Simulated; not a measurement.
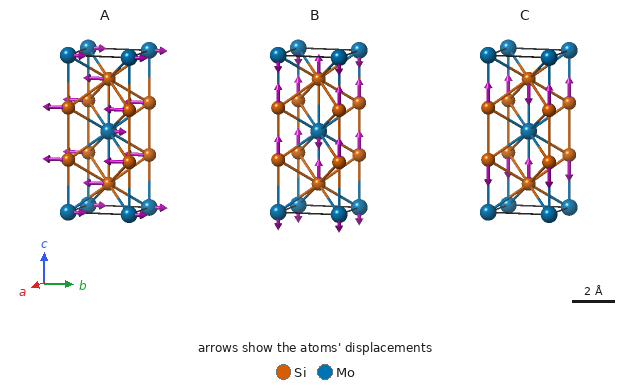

Three optical modes of a crystal of Si₂Mo relaxed at 18 GPa at the zone centre, in no order (one member of each degenerate set). The purple arrows are the displacements of the atoms (eigenvector over the root of the mass), of arbitrary overall length and sign. The picture is a ball-and-stick view of the conventional cell (2 times the calculation's cell), seen slightly off an axis. Lengths and directions refer to the drawn axes.

Computed with DFT PBEsol, scalar-relativistic, plane waves, PAW. Settings: plane-wave cutoff 420 eV; k-point mesh 18 × 18 × 18; occupations fermi dirac; smearing width 0.15 eV; target pressure 18 GPa; no spin polarisation.

The frequencies depend somewhat on the k-mesh and the smearing.

> Rank the modes by frequency, softest first.

A (318 cm⁻¹), B (364 cm⁻¹), C (477 cm⁻¹). A, E_u: The Si sublattice moves against the Mo sublattice, along b; the kinetic energy is shared as Si 63 %, Mo 37 %. B, A₂u: The Si sublattice moves against the Mo sublattice, along c; it stretches short Mo–Si bonds (2.56 Å); the kinetic energy is shared as Si 63 %, Mo 37 %. C, A₁g: The Mo atoms stay at rest; all motion is along c; atoms of one kind move against one another, with no net shift of their sublattice; it stretches short Si–Si bonds (2.55 Å). The crystal is metallic in this run.

The PBEsol phonon run behind this needed 3.2 min on one thread of Arm Neoverse V2, with a peak memory of 1.7 GiB. Launch command: `dft run input.yaml --threads 1 --pin off --max-ram 3072MiB --backend cpu --events-out ev --progress --plain --runs-dir out`. The host was shared with other jobs. The program was a development build.
